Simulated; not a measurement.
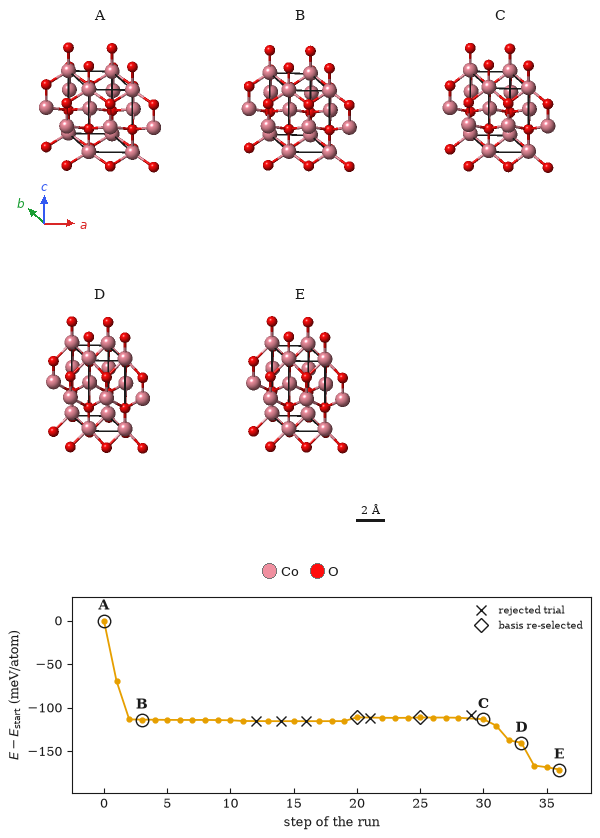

Frames of a relaxation of a crystal of CoO (set up in P3m1), marked on the history of the run. Style: ball-and-stick. Shown: the cell of the calculation, from a free direction.

Case: relaxed functional: LDA.

All numbers below come from DFT LDA, scalar-relativistic, plane waves, PAW. Settings: plane-wave cutoff 420 eV; k-point mesh 12 × 12 × 6; occupations gaussian; smearing width 0.02 eV; collinear spin; cell and atoms relaxed; force threshold 0.01 eV/Å; at most 60 steps.

Question: What happens along the run?

Answer: The run was cut off at its time limit before the relaxation converged, so the last structure is only a point on the way. The largest moves relative to the cell, 0.18 Å, are those of Co and O atoms. Largest moves by element: O 0.18 Å, Co 0.18 Å. Cell: a = b 3.198 → 2.649 Å (−17.2 %), c 5.229 → 5.861 Å (+12.1 %). Volume −23.1 %. Among the contacts that change: Co–O 1.925 → 1.805 Å, Co–O 1.971 → 1.892 Å. Among the angles between lasting bonds that change: O–Co–O 108.4° → 88.0°, Co–O–Co 108.4° → 88.0°, Co–O–Co 108.5° → 88.9°. Within 0.06 Å the space group is P6_3mc at the start and P6_3mc at the end; at a tighter tolerance it can be lower. After 29 accepted moves (36 points after the start) the energy has fallen by 171 meV per atom. Largest force component: 0.07 eV/Å at the start, 0.16 eV/Å at the end. The pressure goes from −17.99 to 1.18 GPa. The line search rejected the trial steps at points 12, 14, 16, 21, 29 of the run, counted from 0. At 2 points the geometry stayed and the basis and grid were re-selected for the new cell (energy shift of 4.4 meV per atom at most each time). The program noted that the starting moments weren't kept. Energy changes below include the shifts from bases selected anew. From step 0 to 3: Co and O atoms move most (0.02 Å), volume −14.3 %, energy −114 meV per atom. From step 3 to 30: Co and O atoms move most (0.07 Å), volume −1.5 %, energy +0.5 meV per atom. From step 30 to 33: Co and O atoms move most (0.20 Å), volume −7.9 %, energy −27.2 meV per atom. From step 33 to 36: Co and O atoms move most (0.06 Å), volume −1.1 %, energy −30.7 meV per atom.

```json
{"step": "0", "E − E(0), meV/atom": "0.00", "largest force component, eV/Å": "0.0700", "pressure, GPa": "-17.99", "volume, Å³/atom": "11.575", "note": ""}
{"step": "1", "E − E(0), meV/atom": "-69.57", "largest force component, eV/Å": "0.0195", "pressure, GPa": "-11.60", "volume, Å³/atom": "10.890", "note": ""}
{"step": "2", "E − E(0), meV/atom": "-113.51", "largest force component, eV/Å": "0.1195", "pressure, GPa": "1.82", "volume, Å³/atom": "9.823", "note": ""}
{"step": "3", "E − E(0), meV/atom": "-113.80", "largest force component, eV/Å": "0.0238", "pressure, GPa": "-0.23", "volume, Å³/atom": "9.924", "note": ""}
{"step": "4", "E − E(0), meV/atom": "-113.91", "largest force component, eV/Å": "0.0219", "pressure, GPa": "-0.05", "volume, Å³/atom": "9.909", "note": ""}
{"step": "5", "E − E(0), meV/atom": "-114.08", "largest force component, eV/Å": "0.1285", "pressure, GPa": "0.15", "volume, Å³/atom": "9.903", "note": ""}
{"step": "6", "E − E(0), meV/atom": "-114.16", "largest force component, eV/Å": "0.1308", "pressure, GPa": "0.35", "volume, Å³/atom": "9.893", "note": ""}
{"step": "7", "E − E(0), meV/atom": "-114.20", "largest force component, eV/Å": "0.1207", "pressure, GPa": "0.32", "volume, Å³/atom": "9.899", "note": ""}
{"step": "8", "E − E(0), meV/atom": "-114.13", "largest force component, eV/Å": "0.0581", "pressure, GPa": "-0.22", "volume, Å³/atom": "9.958", "note": ""}
{"step": "9", "E − E(0), meV/atom": "-114.32", "largest force component, eV/Å": "0.0741", "pressure, GPa": "-0.06", "volume, Å³/atom": "9.943", "note": ""}
{"step": "10", "E − E(0), meV/atom": "-114.54", "largest force component, eV/Å": "0.0745", "pressure, GPa": "0.08", "volume, Å³/atom": "9.931", "note": ""}
{"step": "11", "E − E(0), meV/atom": "-115.35", "largest force component, eV/Å": "0.0526", "pressure, GPa": "-0.47", "volume, Å³/atom": "9.910", "note": ""}
{"step": "13", "E − E(0), meV/atom": "-115.56", "largest force component, eV/Å": "0.0128", "pressure, GPa": "0.06", "volume, Å³/atom": "9.882", "note": ""}
{"step": "14", "E − E(0), meV/atom": "-115.43", "largest force component, eV/Å": "0.0392", "pressure, GPa": "-0.15", "volume, Å³/atom": "9.897", "note": "rejected"}
{"step": "15", "E − E(0), meV/atom": "-115.56", "largest force component, eV/Å": "0.0189", "pressure, GPa": "-0.03", "volume, Å³/atom": "9.885", "note": ""}
{"step": "17", "E − E(0), meV/atom": "-115.56", "largest force component, eV/Å": "0.0111", "pressure, GPa": "-0.01", "volume, Å³/atom": "9.889", "note": ""}
{"step": "18", "E − E(0), meV/atom": "-115.53", "largest force component, eV/Å": "0.0163", "pressure, GPa": "-0.03", "volume, Å³/atom": "9.893", "note": ""}
{"step": "20", "E − E(0), meV/atom": "-111.10", "largest force component, eV/Å": "0.0067", "pressure, GPa": "-0.74", "volume, Å³/atom": "9.897", "note": "same geometry, new basis"}
{"step": "21", "E − E(0), meV/atom": "-111.72", "largest force component, eV/Å": "0.1193", "pressure, GPa": "1.77", "volume, Å³/atom": "9.727", "note": "rejected"}
{"step": "22", "E − E(0), meV/atom": "-111.69", "largest force component, eV/Å": "0.0620", "pressure, GPa": "0.17", "volume, Å³/atom": "9.826", "note": ""}
{"step": "24", "E − E(0), meV/atom": "-111.74", "largest force component, eV/Å": "0.0037", "pressure, GPa": "0.00", "volume, Å³/atom": "9.831", "note": ""}
{"step": "25", "E − E(0), meV/atom": "-111.35", "largest force component, eV/Å": "0.0036", "pressure, GPa": "-0.05", "volume, Å³/atom": "9.831", "note": "same geometry, new basis"}
{"step": "26", "E − E(0), meV/atom": "-111.42", "largest force component, eV/Å": "0.0055", "pressure, GPa": "0.01", "volume, Å³/atom": "9.821", "note": ""}
{"step": "28", "E − E(0), meV/atom": "-111.64", "largest force component, eV/Å": "0.1012", "pressure, GPa": "0.19", "volume, Å³/atom": "9.810", "note": ""}
{"step": "29", "E − E(0), meV/atom": "-108.58", "largest force component, eV/Å": "1.2453", "pressure, GPa": "-1.37", "volume, Å³/atom": "9.636", "note": "rejected"}
{"step": "31", "E − E(0), meV/atom": "-120.64", "largest force component, eV/Å": "0.0917", "pressure, GPa": "0.76", "volume, Å³/atom": "9.568", "note": ""}
{"step": "32", "E − E(0), meV/atom": "-137.45", "largest force component, eV/Å": "0.6692", "pressure, GPa": "-1.76", "volume, Å³/atom": "9.489", "note": ""}
{"step": "33", "E − E(0), meV/atom": "-140.44", "largest force component, eV/Å": "1.9271", "pressure, GPa": "-1.11", "volume, Å³/atom": "9.006", "note": ""}
{"step": "35", "E − E(0), meV/atom": "-168.44", "largest force component, eV/Å": "0.2829", "pressure, GPa": "-3.45", "volume, Å³/atom": "9.125", "note": ""}
{"step": "36", "E − E(0), meV/atom": "-171.10", "largest force component, eV/Å": "0.1612", "pressure, GPa": "1.18", "volume, Å³/atom": "8.904", "note": ""}
```

The LDA cell relaxation behind this (4 atoms in its input) was stopped at its time limit after 17 min of wall time on one thread of Intel Xeon Platinum 8488C (Sapphire Rapids), with a peak memory of 0.56 GiB. Launch command: `dft run input.yaml --threads 1 --pin off --max-ram 2560MiB --backend cpu --events-out ev --progress --plain --runs-dir out`. The host was shared with other jobs. The program was a development build.
